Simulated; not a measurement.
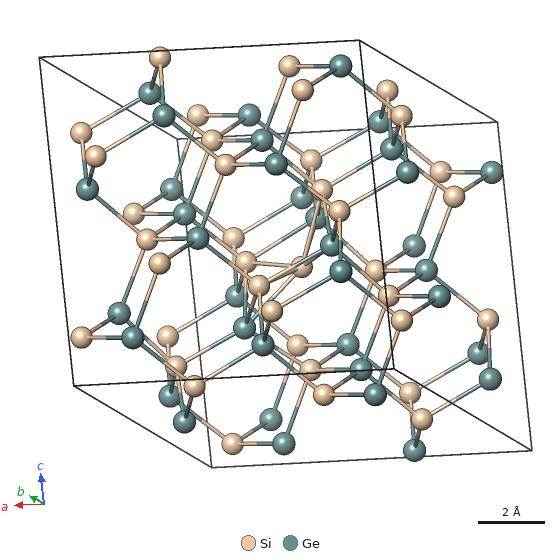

Ball-and-stick representation of a periodic structure, projected from a general direction. The supercell is outlined; an atom on or near a face, edge or corner is repeated at each equivalent position. The host is SiGe, in a cell of 48 sites, and the cell carries a charge of +1.

Where does the cell differ from the host, and how?

Answer. An interstitial silicon atom. It is bonded to three Si and three Ge (about 2.4 Å to Si, 2.5 Å to Ge).

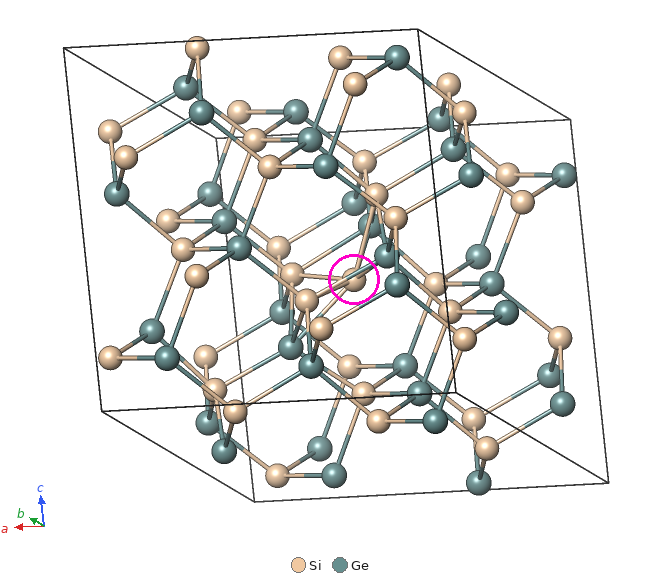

The same cell with a ring at the defect's site.

The model was built from a structure listed in the Materials Project, repeated into a supercell with a point defect put in. Earlier steps of the study may have refined or changed the cell and positions. It was set up as input for a calculation with the program.
